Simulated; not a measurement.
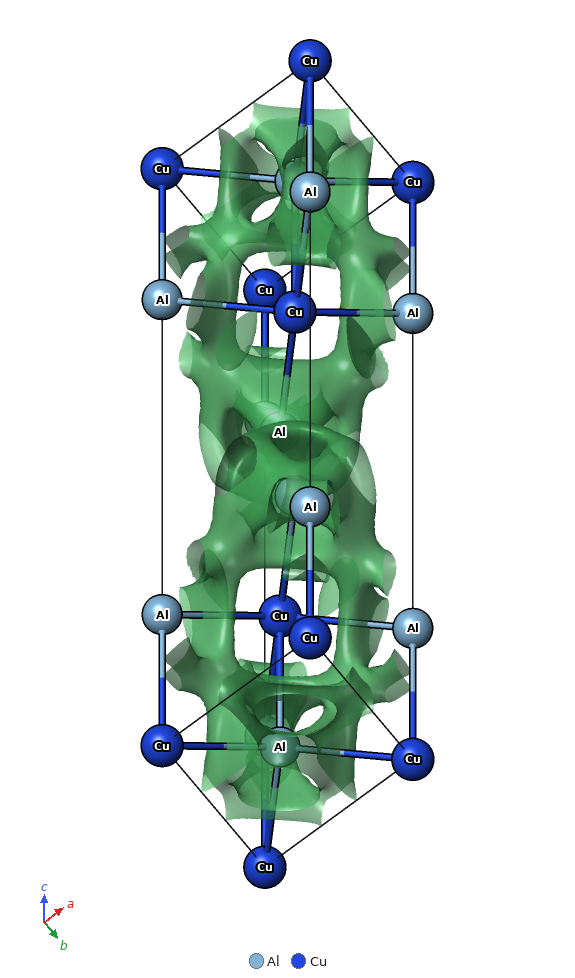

The picture shows: Al2Cu. Isosurface of the ELF at 0.6 (green), seen at an oblique angle. Only the valence region is drawn (cores and ρ < 0.01 e/Å³ removed). Sticks mark near contacts.

Space group P-3m1 (the run itself found C2/m); a cell that goes back to a database of computed crystals (as listed there, or changed since), not necessarily the ambient phase; not relaxed (largest force 0.5 eV/Å); computed pressure about −3 GPa in this cell; computed without spin polarisation.

The calculation used DFT PBEsol, scalar-relativistic, plane waves, PAW.

Core electrons are frozen (PAW), and the valence fields are smoothed inside the atomic spheres.

Identify the bonds, lone pairs and shells in this picture.

Answer. At this value the surface marks out sheets that run through the cell in two directions, counted in one cell of 9 atoms. Regions shared between cells count once.

Values along some short contacts:
Al–Cu (2.48 Å): the ELF peaks at about 0.70 between the atoms.

The PBEsol single point behind this (9 atoms in its input) took 38 s on 2 threads of Intel Xeon Platinum 8488C (Sapphire Rapids), with a peak memory of 1.3 GiB. The host was shared, and the program was a development build.
